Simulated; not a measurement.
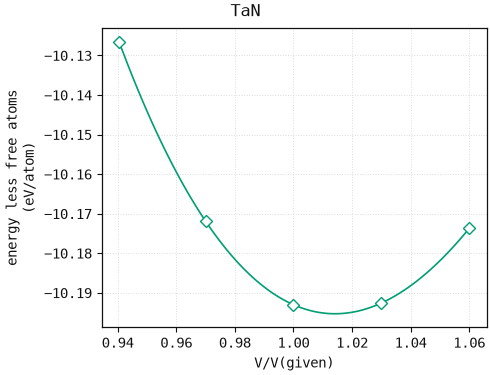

The figure shows the energy less free atoms against V/V(given) for TaN, space group P-6m2 (No. 187).

The given structure:
```yaml
crystal:
  lattice:
    - [2.93800, 0.00000, 0.00000]
    - [-1.46900, 2.54438, 0.00000]
    - [0.00000, 0.00000, 2.88300]
  atoms:
    - { symbol: Ta, position: [0.33333, 0.66667, 0.50000] }
    - { symbol: N, position: [0.00000, 0.00000, 0.00000] }
```

Method: periodic Kohn-Sham DFT of a crystal at fixed atoms, scaled to the stated factor times the given cell; pressure positive in compression, energy less spherical unpolarised free atoms. Level: PBE.

- method: all-electron LAPW
- relativity: scalar
- k mesh: 12×12×10
- occupations: Fermi–Dirac
- smearing width: 0.02 eV
- basis error target: 0.5 (meV/atom)
- nucleus: Gaussian

V(given) is 10.78 Å³/atom.

From this curve and the settings, what does the calculation give for the pressure at the same points?

The pressure falls from 29.7 GPa at V/V(given) 0.941 to −13.5 GPa at 1.060, and changes sign near 1.015.

```csv
V/V(given),pressure (GPa)
0.941,29.7
0.970,16.4
1.000,4.8
1.030,-5.0
1.060,-13.5
```

Keep in mind: no spin-orbit coupling on heavy atoms; shape and atomic fractions are frozen while scaling, which makes layered, chain and framework solids too stiff.

Cost: 5 timed runs behind this (inputs of 2 atoms) took 51 to 62 s of wall time each (median 52 s), on one thread of Arm Neoverse V2. Launch command: `dft run input.yaml --threads 1 --pin off --max-ram 3072MiB --backend cpu --events-out ev --progress --plain --runs-dir out`. The hosts were shared, so the times are rough. The program was a development build.
